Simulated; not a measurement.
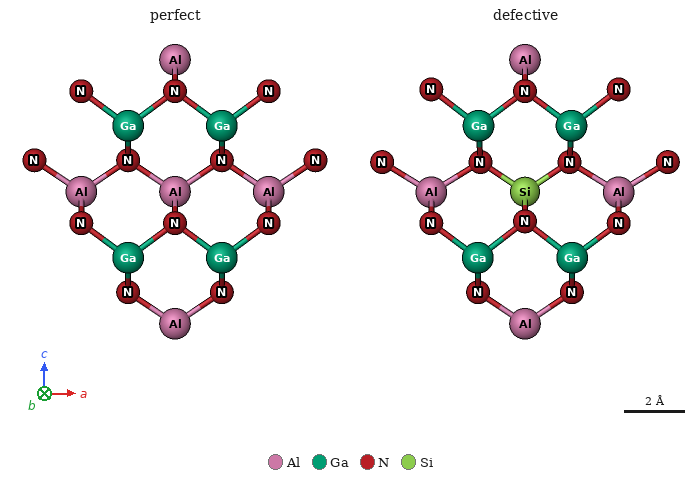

Left: perfect AlGaN2. Right: the same region with one point defect, after relaxing the atoms in a supercell of 16 sites. A ball-and-stick model of the atoms within 5.1 Å of one point, in a slice 3.4 Å thick across the line of sight, seen along the b axis.

These are results of an electronic-structure code, DFT PBE, scalar-relativistic, plane waves, PAW, not measurements. Settings: plane-wave cutoff 420 eV; k-point mesh 3 × 3 × 3; occupations gaussian; smearing width 0.01 eV; collinear spin. The cell is small and the k-mesh coarse, so the numbers are rough. The axes drawn are those of the host's conventional cell.

**Which defect is it?**

An aluminium atom is replaced by silicon.

The charge state of the cell is 0.

**What does the relaxation do around it?**

In the host the Al atom has 4 N at 1.91 Å; the Si atom ends with 4 N at 1.81 Å. Of the host's atoms, a nitrogen atom moves furthest from its site, by 0.10 Å. Relaxing the atoms from the host's sites lowers the energy by 0.39 eV. At a tolerance of 0.02 Å the relaxed supercell has space group I-4m2.

Wall time of the runs with 16 atoms in the input, where recorded: PBE single point, 3.3 s; PBE relaxation, 31 s. They ran on 4 threads of Arm Neoverse V1. Each time covers all that its run computed. The machines were shared with other jobs. The program was a development build.
